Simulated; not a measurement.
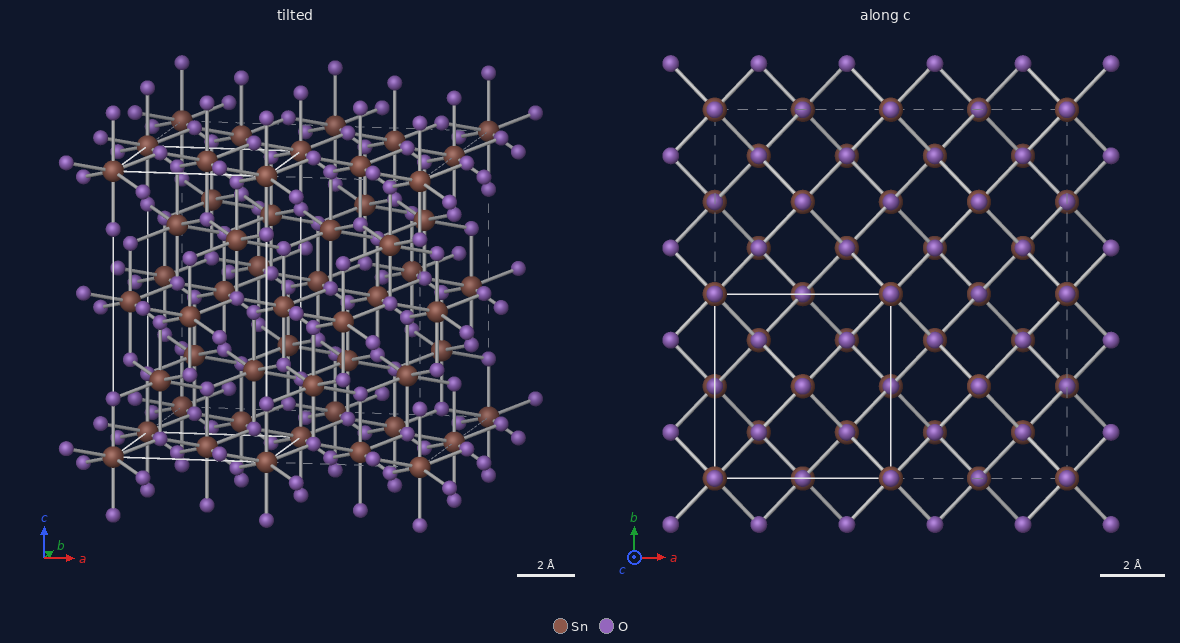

The image is a ball-and-stick drawing of a crystal, viewed slightly off an axis and along the c axis. The solid frame is a single conventional unit cell within a 2×2×1 block. Some atoms of the next cells are drawn as well.

SnO₂, space group Fddd (No. 70), a = 5.53 Å, b = 5.78 Å, c = 10.20 Å, α = 90.00°, β = 90.00°, γ = 90.00°.

Theory: DFT, HSE06, plane waves, PAW. Numerical settings: E_cut = 420 eV, k-points about 0.36 Å⁻¹ apart, no spin polarisation.

**Does it come out as a metal, or with a gap?**

An insulator at this level, with a gap of 3.36 eV, indirect; the smallest direct gap is 3.71 eV.

**How far is the cell from zero pressure?**

The computed pressure is -1.3 GPa (stretched: it would shrink). The stress isn't hydrostatic: its largest component is 2.0 GPa in size.

Starting structure: a structure listed in the Materials Project. The cell was then strained or its atoms displaced on purpose. It was run through an electronic-structure code as a DFT input.

Run time: the HSE06 single point behind this (6 atoms in its input) took 3.2 min of wall time on 4 threads of Arm Neoverse V2, with a peak memory of 3.6 GiB. The host was shared with other jobs. The program was a development build.
